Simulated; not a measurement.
Given this structure:

```
CELL_PARAMETERS angstrom
5.50536 0.00000 0.00000
-2.75268 4.76778 0.00000
0.00000 0.00000 6.94699
ATOMIC_POSITIONS crystal
Ti 0.00000 0.00000 0.00000
Zn 0.00000 0.50000 0.00000
Zn 0.50000 0.50000 0.00000
Zn 0.16667 0.33333 0.33333
Ti 0.66667 0.33333 0.33333
Zn 0.66667 0.83333 0.33333
Zn 0.16667 0.83333 0.33333
Zn 0.83333 0.66667 0.66667
Ti 0.33333 0.66667 0.66667
Zn 0.33333 0.16667 0.66667
Zn 0.83333 0.16667 0.66667
Zn 0.50000 0.00000 0.00000
```

> Interpret the file: composition, symmetry and coordination.

The formula is TiZn$_{3}$. Space group R-3m (No. 166), lattice rhombohedral (trigonal R). Content of the cell: 3 Ti, 9 Zn (Z = 3). Each Ti has twelve Zn in a cuboctahedral arrangement at 2.75 to 2.81 Å. The coordination shell of Zn holds eight Zn and four Ti in a cuboctahedral arrangement (2.75 to 2.81 Å to Zn, 2.75 to 2.81 Å to Ti). The bonds build a three-dimensional framework.

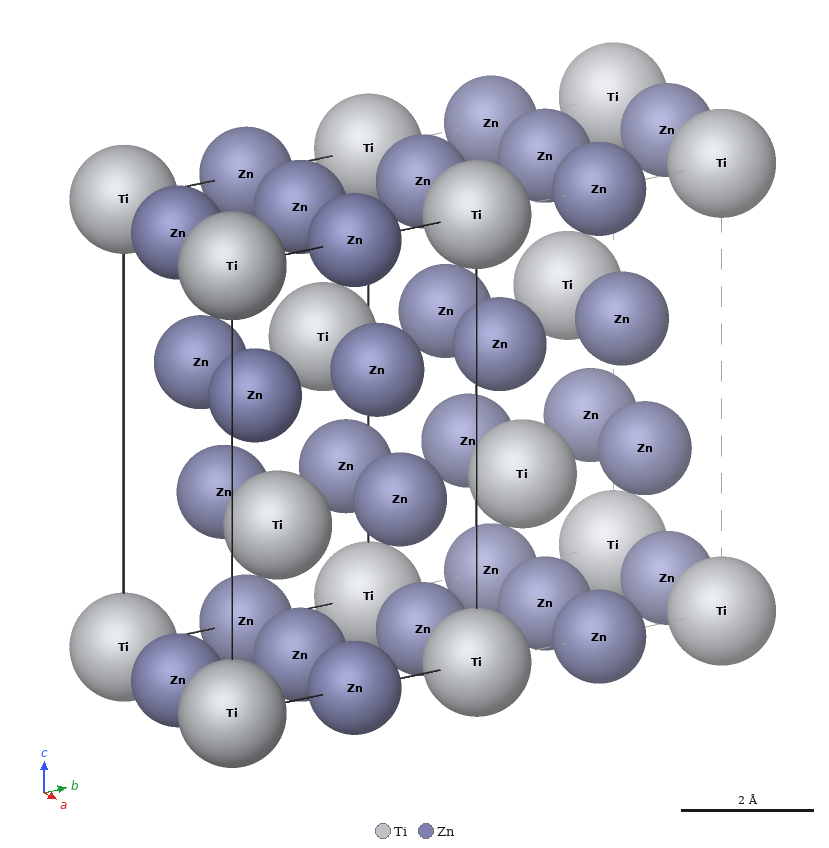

Crystal structure, spheres-only style, seen slightly off an axis. The structure is repeated 1×2×1 times; solid lines mark one conventional unit cell.

Origin of the cell: a structure as deposited in the Crystallography Open Database. The cell was then strained or its atoms displaced on purpose. The program was used for an electronic-structure calculation on it.

At this level of theory the run's own cell isn't at rest (stretched, at -10 GPa), so its distances can differ from those at equilibrium, the more so the softer the solid.

The run behind this (4 atoms in its input) took 72 s (wall time) on one thread of Arm Neoverse V2, with a peak memory of 0.69 GiB. Command: `dft run input.yaml --threads 1 --pin off --max-ram 4096MiB --backend cpu --events-out ev --progress --plain --runs-dir out`. The host was shared with other jobs. The program was a development build.
